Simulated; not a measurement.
The cell of TiOF2 (P4/mmm). The cell is taken from coordinates from a relaxation at fixed volume with DFT r2SCAN, scalar-relativistic, plane waves, PAW.

```cif
data_structure
_symmetry_space_group_name_H-M 'P4/mmm'
_symmetry_Int_Tables_number 123
_cell_length_a 3.8108
_cell_length_b 3.8108
_cell_length_c 3.6141
_cell_angle_alpha 90.000
_cell_angle_beta 90.000
_cell_angle_gamma 90.000
_cell_volume 52.49
loop_
_atom_site_label
_atom_site_type_symbol
_atom_site_symmetry_multiplicity
_atom_site_Wyckoff_symbol
_atom_site_fract_x
_atom_site_fract_y
_atom_site_fract_z
_atom_site_occupancy
Ti1 Ti 1 a 0.00000 0.00000 0.00000 1
O1 O 1 b 0.00000 0.00000 0.50000 1
F1 F 2 f 0.50000 0.00000 0.00000 1
```

### Take as void every point where the procrystal density (the sum of the densities of spherically averaged neutral Hartree-Fock atoms) is below 0.003 e/bohr³. What do the voids look like?

The voids take about 1.9 % of the cell (0.98 Å³ of 52.5 Å³) and are bounded by about 4.7 Å² of surface per cell. They are isolated pockets that do not connect across cells.

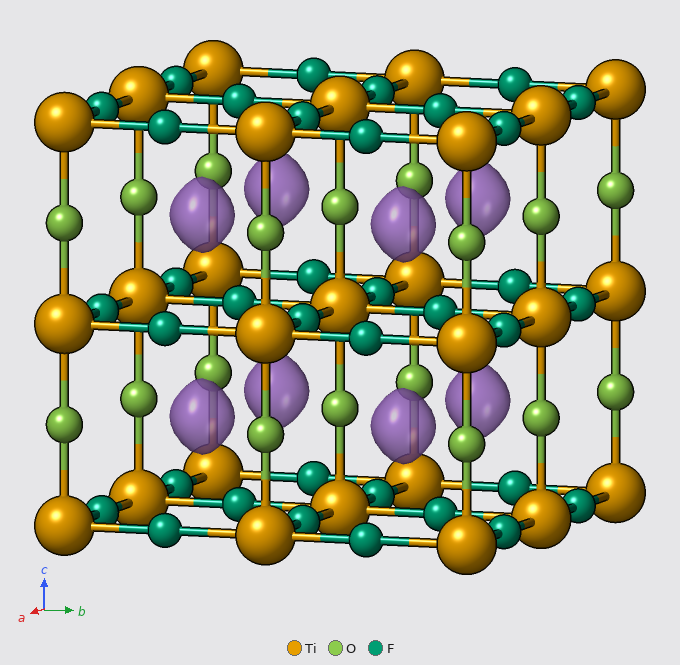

The voids drawn in 2×2×2 cells, view slightly off an axis. Pale faces close the region where the drawn box cuts it.

The r2SCAN fixed-volume relaxation behind this (4 atoms in its input) took 40 s of wall time on one thread of Arm Neoverse V2. Launch command: `dft run input.yaml --threads 1 --pin off --max-ram 2560MiB --backend cpu --events-out ev --progress --plain --runs-dir out`. The host was shared with other jobs. The program was a development build.
